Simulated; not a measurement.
# MnPt3: what the fields show

Input file:

```
crystal:
  lattice:
    - [3.8697498737, 0.0, 0.0]
    - [0.0, 3.8697498737, 0.0]
    - [0.0, 0.0, 3.8697498737]
  atoms:
    - { symbol: Mn, position: [0.0, 0.0, 0.0], spin: 4.46 }
    - { symbol: Pt, position: [0.0, 0.5, 0.5], spin: 0.21 }
    - { symbol: Pt, position: [0.5, 0.0, 0.5], spin: 0.21 }
    - { symbol: Pt, position: [0.5, 0.5, 0.0], spin: 0.21 }
basis:
  ecutwfc: 500
kpoints:
  mp_grid: { grid: [12, 12, 12] }
hamiltonian:
  xc: r2scan
scf:
  occupations: { method: gaussian, width: 0.1 }
output:
  forces: true
  stress: true
  eigenvalues: true
  populations: true
  write_density: true
  write_potential: true
  elf: true
  volumetric_format: npy
magnetization:
  spin_polarized: true
```

Command:

```sh
dft run input.yaml --threads 1 --pin off --max-ram 2560MiB --backend cpu --events-out ev --progress --plain --runs-dir out
```

Below, planes, directions and counts refer to the conventional cell (a = 3.87 Å, b = 3.87 Å, c = 3.87 Å, α = 90.00°, β = 90.00°, γ = 90.00°).

Space group Pm-3m; changed on purpose from its base cell (volume × 0.97); computed pressure about 7 GPa in this cell; spin-polarised.

The calculation used DFT r2SCAN, scalar-relativistic, plane waves, PAW.

The density is the valence pseudo-density of a PAW calculation; it isn't the true density close to the nuclei.

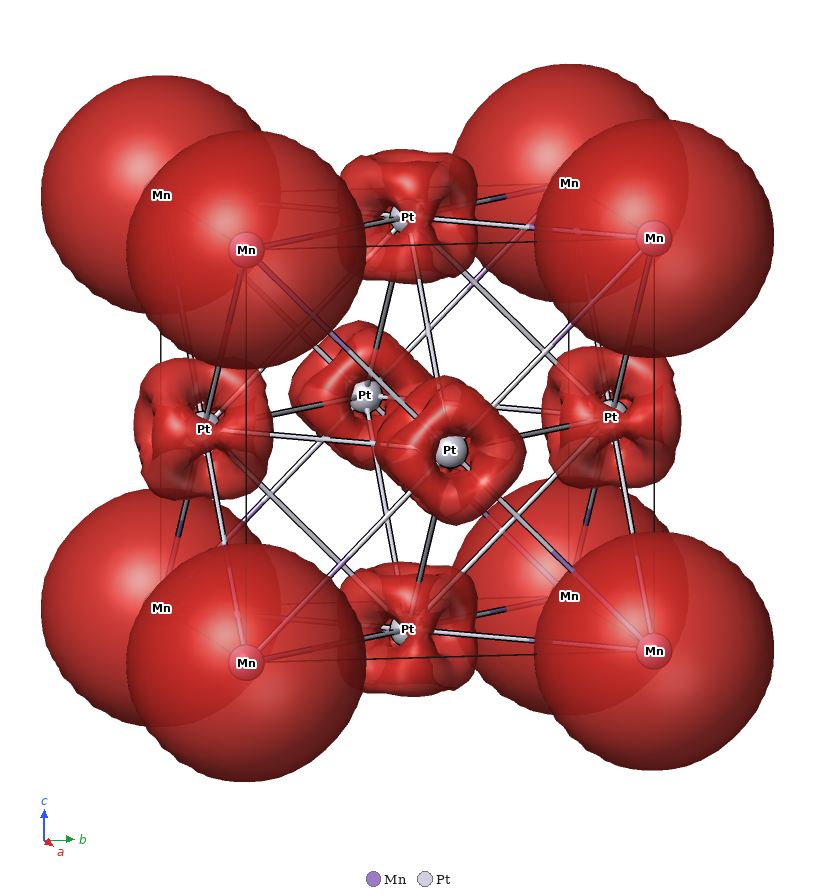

Figure 1. Isosurface of the magnetisation density (up minus down) at +0.08 e/Å³ (red), seen slightly off an axis. Sticks mark near contacts.

Where is the spin, and how is it ordered?

Answer. The largest spin moments sit on Mn: +4.0 μB in one cell of 4 atoms, with smaller moments on other sites: Pt (up to +0.19 μB): parallel main moments, as the calculation's own cell holds one site of this kind. The cell of the calculation (4 atoms) carries 4.5 μB of net spin moment.

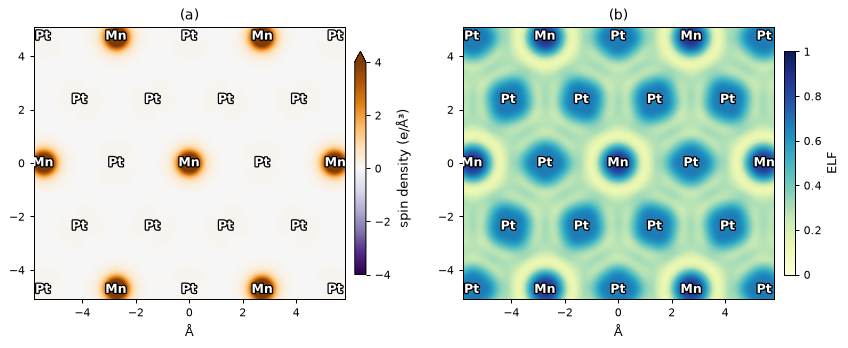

Figure 2. (a) spin density; (b) electron localisation function on the (111) plane of the conventional cell.

Read the bonding off the picture.

Answer. The section cuts through Mn and Pt sites. Mn–Pt (2.74 Å): the ELF is about 0.30 at the midpoint: no localised pair shows between them. Pt–Pt (2.74 Å): the ELF is about 0.30 at the midpoint: no localised pair shows between them. The features right at Mn and Pt lie inside the PAW spheres, where the map follows smoothed inner orbitals and isn't to be read closely.

Metal or insulator at this level of theory?

Answer. It is metallic or semimetallic at this level of theory: no gap opens.

Cost: a run of the r2SCAN single point behind this (4 atoms in its input) needed 96 s of wall time on one thread of Intel Xeon Platinum 8259CL (Skylake/Cascade Lake), with a peak memory of 0.82 GiB. The host was shared, and the program was a development build.
